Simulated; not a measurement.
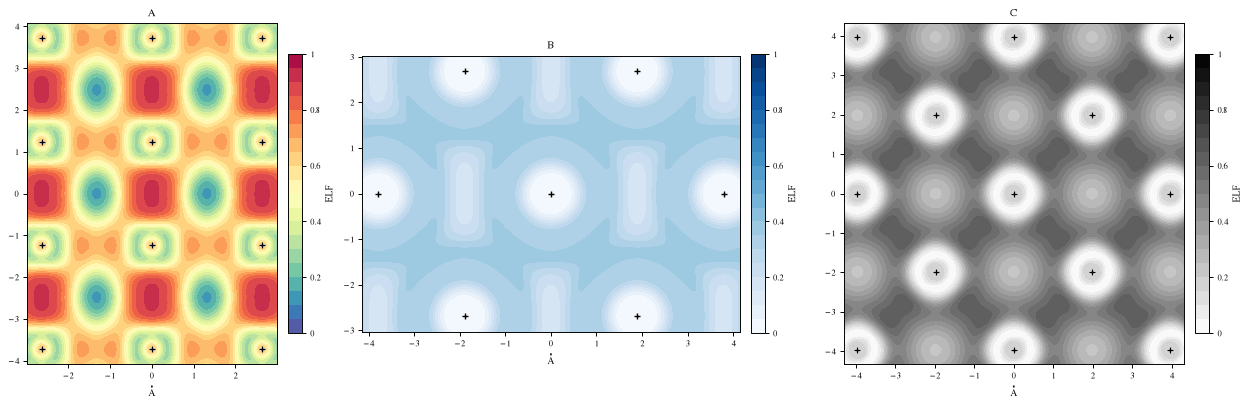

The electron localisation function of 3 systems, each on a plane through atoms (crosses mark nuclei in the plane).

Method: Kohn-Sham DFT of a periodic cell, PBE0, built-in PAW.

System 1: Sn, the (011) plane of the conventional cell. Space group Im-3m; a cell that goes back to a database of computed crystals (as listed there, or changed since), not necessarily the ambient phase.

System 2: Si, the (100) plane of the conventional cell. Space group P6/mmm; a cell that goes back to a database of computed crystals (as listed there, or changed since), not necessarily the ambient phase; computed pressure about −3 GPa in this cell.

```cif
data_structure
_symmetry_space_group_name_H-M 'P 1'
_symmetry_Int_Tables_number 1
_cell_length_a 2.6379
_cell_length_b 2.6379
_cell_length_c 2.4827
_cell_angle_alpha 90.000
_cell_angle_beta 90.000
_cell_angle_gamma 120.000
_cell_volume 14.96
loop_
_atom_site_label
_atom_site_type_symbol
_atom_site_fract_x
_atom_site_fract_y
_atom_site_fract_z
_atom_site_occupancy
Si1 Si 0.00000 0.00000 0.00000 1
```

System 3: Al, the (010) plane of the conventional cell. Space group Fm-3m; computed pressure about 4 GPa in this cell.

```cif
data_structure
_symmetry_space_group_name_H-M 'P 1'
_symmetry_Int_Tables_number 1
_cell_length_a 3.9669
_cell_length_b 3.9669
_cell_length_c 3.9669
_cell_angle_alpha 90.000
_cell_angle_beta 90.000
_cell_angle_gamma 90.000
_cell_volume 62.43
loop_
_atom_site_label
_atom_site_type_symbol
_atom_site_fract_x
_atom_site_fract_y
_atom_site_fract_z
_atom_site_occupancy
Al1 Al 0.00000 0.00000 0.00000 1
Al2 Al 0.50000 0.50000 0.00000 1
Al3 Al 0.50000 0.00000 0.50000 1
Al4 Al 0.00000 0.50000 0.50000 1
```

> Which map belongs to which system?

Panel A is system 2, Si: the plane holds Si. Si–Si (2.48 Å): the ELF peaks at about 0.90 between the atoms: a covalent bond. Panel B is system 1, Sn: the plane holds Sn. Sn–Sn (3.28 Å): the ELF is about 0.40 at the midpoint. Panel C is system 3, Al: the plane holds Al. Al–Al (2.81 Å): the ELF peaks at about 0.65 between the atoms.

Run times: 3 timed runs behind this (PBE0 single point) took 8.2 to 32 s of wall time each, on 2 threads of AMD EPYC 7R13 (Zen 3) or Intel Xeon at 2.5 GHz (Skylake/Cascade Lake), plus one NVIDIA H100 GPU for 2 of the runs. The hosts were shared with other jobs. The program was a development build.
